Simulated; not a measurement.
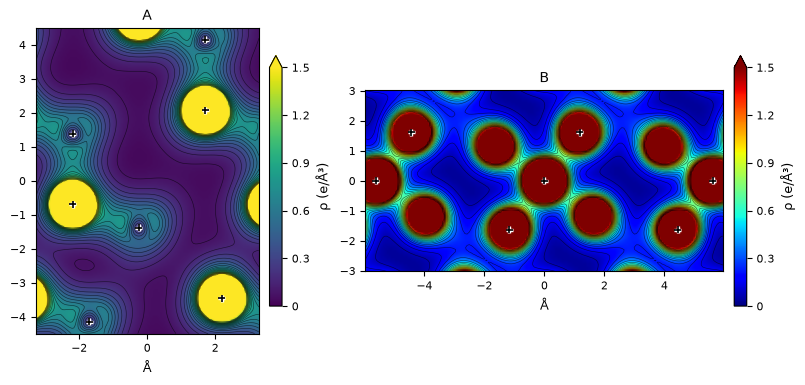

The valence pseudo-density of 2 systems, each on a plane through atoms (crosses mark nuclei in the plane).

Theory: DFT r2SCAN, scalar-relativistic, plane waves, PAW.

System 1: SnO2, the (010) plane of the calculation cell. Space group P4₂/mnm; a structure from a database of computed crystals, not necessarily the ambient phase; changed on purpose from its base cell (volume × 0.94, shape and atoms relaxed); computed pressure about 15 GPa in this cell.

```yaml
crystal:
  lattice:
    - [-3.16298, 3.28233, 3.28233]
    - [3.16298, -3.28233, 3.28233]
    - [3.16298, 3.28233, -3.28233]
  atoms:
    - { symbol: Sn, position: [0.99999, 0.24999, 0.75000] }
    - { symbol: Sn, position: [0.00001, 0.75001, 0.25000] }
    - { symbol: Sn, position: [0.50000, 0.50000, 0.50000] }
    - { symbol: Sn, position: [0.50000, 0.00000, 0.00000] }
    - { symbol: O, position: [0.19488, 0.19489, 0.50001] }
    - { symbol: O, position: [0.69489, 0.75001, 0.94488] }
    - { symbol: O, position: [0.19488, 0.69488, 0.99999] }
    - { symbol: O, position: [0.30513, 0.75001, 0.55512] }
    - { symbol: O, position: [0.69487, 0.24999, 0.44488] }
    - { symbol: O, position: [0.30511, 0.24999, 0.05512] }
    - { symbol: O, position: [0.80512, 0.30512, 0.00001] }
    - { symbol: O, position: [0.80512, 0.80511, 0.49999] }
```

System 2: BAs, the (010) plane of the conventional cell. Space group Cm; not relaxed (largest force 1.0 eV/Å).

```xyz
12
Lattice="4.7838 -2.3919 -2.3919 0.0000 2.3919 -2.3919 2.7904 5.7805 5.7805" Properties=species:S:1:pos:R:3 pbc="T T T"
B     3.7874    3.7874    3.7874
B     6.1793    3.7874    1.3954
B     1.3954    3.7874    1.3955
B     3.7873    1.3955    1.3955
B     1.3954    1.3954   -0.9965
B     3.7874   -0.9965   -0.9965
As    2.5914    4.9833    4.9833
As    4.9833    4.9833    2.5914
As    2.5914    2.5914    2.5914
As    4.9833    2.5914    0.1995
As    2.5914    0.1995    0.1995
As    4.9833    0.1995   -2.1924
```

**Which map belongs to which system?**

Panel A is system 2, BAs: the plane holds B and As. B–As (2.07 Å): ρ at the midpoint is about 0.78 e/Å³. Panel B is system 1, SnO2: the plane holds Sn and O. Sn–O (2.00 Å): ρ at the midpoint is about 0.74 e/Å³.

Wall times: r2SCAN single point (6 atoms), 36 s; r2SCAN fixed-volume relaxation (12 atoms), 2.1 min. They ran on 2 threads of Arm Neoverse V2. Launch command: `dft run input.yaml --threads 2 --pin off --max-ram 5120MiB --backend cpu --events-out ev --progress --plain --runs-dir out`. Each time covers all that its run computed. The hosts were shared, and the program was a development build.
